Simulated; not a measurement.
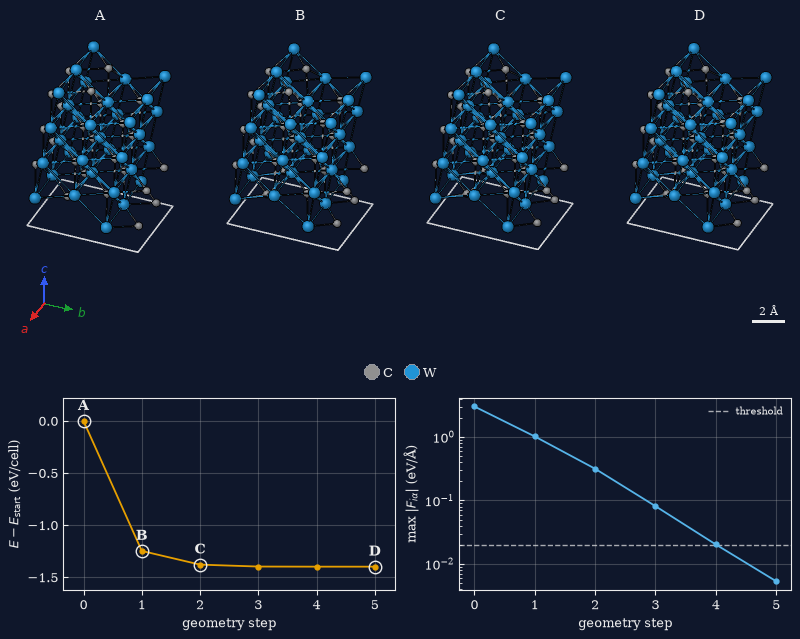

Frames of a relaxation of a slab of composition WC (cut from the P-6m2 phase), marked on the history of the run. The picture is a ball-and-stick view of the 2 × 1 repeat of the cell, outlined in the plane, without the vacuum (origin shifted), seen from a free direction.

The slab is the (2 1 0) face of WC.

Level of theory: DFT PBE, scalar-relativistic, plane waves, PAW. (plane-wave cutoff 420 eV; k-point mesh 12 × 5 × 1; occupations gaussian; smearing width 0.1 eV; no spin polarisation; dipole correction; atoms relaxed in a fixed cell; force threshold 0.02 eV/Å; at most 60 steps)

> Describe the path.

The energy falls by 1.397 eV per cell of the calculation in 5 geometry steps. The largest force component goes from 3 to 0.0053 eV/Å. The largest move relative to the structure's centre is that of a C atom, 0.26 Å at 57° to the normal (−c side). By element the largest moves are C 0.26 Å, W 0.15 Å. The cell doesn't change. Among the contacts that change: C–W 2.207 → 2.034 Å, W–W 2.922 → 2.811 Å, C–W 2.207 → 2.121 Å, W–W 2.922 → 2.860 Å. Bond angles that change, for instance: W–C–W 135.1° → 145.3°, W–C–W 135.1° → 144.2°, W–C–W 80.3° → 88.8°. From step 0 to 1: C atoms move most (0.19 Å), energy −1.246 eV per cell of the calculation. From step 1 to 2: a W atom moves most (0.09 Å), energy −0.131 eV per cell of the calculation. From step 2 to 5: a W atom moves most (0.03 Å), energy −19.7 meV per cell of the calculation.

Time and hardware: the PBE relaxation behind this (22 atoms in its input) needed 4.3 min of wall time on 8 threads of Intel Xeon at 2.5 GHz (Skylake/Cascade Lake), with a peak memory of 3 GiB. Launch command: `dft run input.yaml --threads 8 --pin off --max-ram 15360MiB --backend cpu --events-out ev --progress --plain --runs-dir out`. The host was shared, so the time is rough. The program was a development build.
